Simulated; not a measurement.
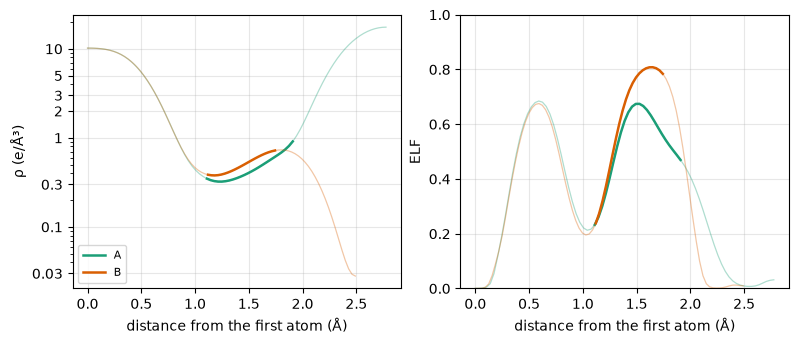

The picture shows: Ti$_{2}$Te$_{2}$P. Valence pseudo-density and ELF along straight lines between neighbouring atoms. Thin, pale parts lie inside the atomic spheres.

Space group R-3m; a structure from a database of computed crystals, not necessarily the ambient phase; computed without spin polarisation.

These are results of DFT PBEsol, plane waves, PAW, not measurements.

In a PAW calculation such maps are meaningful between the atoms, not at the nuclei.

The calculation's input:

```
crystal:
  lattice:
    - [1.825179, 1.053768, 9.944457]
    - [-1.825179, 1.053768, 9.944457]
    - [0.0, -2.107536, 9.944457]
  atoms:
    - { symbol: Ti, position: [0.6221630000000001, 0.622163, 0.622163] }
    - { symbol: Ti, position: [0.377837, 0.377837, 0.377837] }
    - { symbol: Te, position: [0.228253, 0.228253, 0.228253] }
    - { symbol: Te, position: [0.771747, 0.771747, 0.771747] }
    - { symbol: P, position: [0.0, 0.0, 0.0] }
basis:
  ecutwfc: 489.804952427784
kpoints:
  mp_grid:
    grid: [8, 8, 8]
  band_path:
    path:
      - [0.5, -0.17415, 0.17415]
      - [0.5, 0.0, 0.0]
      - [0.0, 0.0, 0.0]
      - [0.33708, -0.33708, 0.0]
    npoints: 4
hamiltonian:
  xc: pbesol
  pseudopotentials:
    kind: paw
scf:
  n_extra_bands: 6
  convergence:
    dr2_threshold: 1.0e-08
  occupations:
    method: fermi_dirac
    width: 0.1
output:
  write_density: true
  volumetric_format: npy
  elf: true
```

Command:

```sh
python bands_ti2te2p.py
```

Below, planes, directions and counts refer to the conventional cell (a = 3.65 Å, b = 3.65 Å, c = 29.83 Å, α = 90.00°, β = 90.00°, γ = 120.00°).

**Which curve belongs to which contact (Ti–P and Ti–Te)? The first atom named is at distance zero.**

Curve A: Ti–Te (2.78 Å): ρ at the midpoint is about 0.35 e/Å³; the ELF peaks at about 0.65 in the valence shell of Te, 1.2 Å from its nucleus, and is about 0.60 at the midpoint. Curve B: Ti–P (2.49 Å): ρ is about 0.39 e/Å³ halfway; the ELF peaks at about 0.80 in the valence shell of P, 0.8 Å from its nucleus, and is about 0.45 at the midpoint.

Run time: the run behind this (5 atoms in its input) took 25 s of wall time on one thread of Arm Neoverse V1. The host was shared, so the time is rough. The program was a development build.
